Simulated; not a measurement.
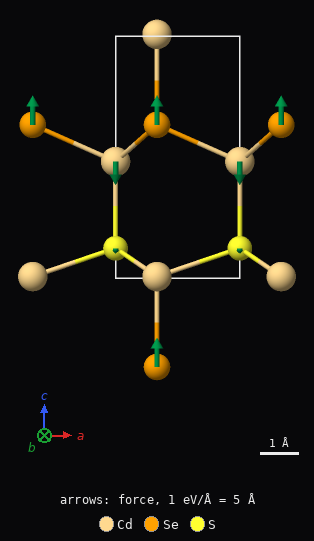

Starting geometry of a crystal of Cd₂SeS (set up in P3m1) with the computed forces as green arrows. A ball-and-stick model of the cell of the calculation, seen along the b axis.

Case: relaxed at 40 GPa.

Level of theory: DFT r2SCAN, scalar-relativistic, plane waves, PAW.

Input
```yaml
crystal:
  lattice:
    - [3.7985163738, 0.0, 0.0]
    - [-1.8992581869, 3.2896116764, 0.0]
    - [0.0, 0.0, 6.4124194847]
  atoms:
    - { symbol: Cd, position: [0.0, 0.0, 0.4821824305] }
    - { symbol: Cd, position: [0.3333333333, 0.6666666667, 0.0074715328] }
    - { symbol: Se, position: [0.3333333333, 0.6666666667, 0.6341948226] }
    - { symbol: S, position: [0.0, 0.0, 0.1241502139] }
basis:
  ecutwfc: 500
kpoints:
  mp_grid: { grid: [12, 12, 4] }
hamiltonian:
  xc: r2scan
scf:
  occupations: { method: gaussian, width: 0.02 }
output:
  forces: true
  stress: true
  eigenvalues: true
relax:
  adjacent_minimum: "off"
  f_tol: 0.008
  max_steps: 50
  cell: { stress_tol: 0.08, p_target: 40.0 }
```

Run as
```bash
dft run input.yaml --threads 1 --pin off --max-ram 2560MiB --backend cpu --events-out ev --progress --plain --runs-dir out
```

Is this structure relaxed? If not, where do the atoms go?

It isn't relaxed: the largest force vector, on Se3, is 0.16 eV/Å. The final displacements follow the starting forces only in part (cosine between the two patterns 0.53). Cd2 moves most relative to the cell: 0.18 Å along −c. By element the largest moves are Cd 0.18 Å, S 0.17 Å, Se 0.14 Å. The volume changes by −7.1 %, with a = b 3.799 → 3.484 Å (−8.3 %), c 6.412 → 7.080 Å (+10.4 %). Some distances before and after: Cd2–Se3 2.394 → 2.322 Å, Cd1–S4 2.296 → 2.230 Å, Cd1–Se3 2.400 → 2.422 Å, Cd2–S4 2.317 → 2.331 Å. Bond angles that change, for instance: S4–Cd2–S4 110.1° → 96.7°, Cd2–S4–Cd2 110.1° → 96.7°, Cd1–Se3–Cd1 104.6° → 92.0°. The space group stays P3m1 (No. 156). After 8 accepted moves (9 points after the start) the energy has risen by 295 meV per atom. With the target pressure of 40 GPa, the enthalpy E + pV changes by −59.7 meV per atom. Largest force component: 0.16 eV/Å at the start, 0.0016 eV/Å at the end. The pressure goes from 32.70 to 40.00 GPa. The SCF was repeated once at an unchanged geometry on a basis and grid sized afresh for the cell, which shifted the energy by less than 0.05 meV per atom at most.

Run time: the run behind this (4 atoms in its input) took 4.6 min on one thread of Intel Xeon Platinum 8488C (Sapphire Rapids), with a peak memory of 0.69 GiB. The host was shared, and the program was a development build.
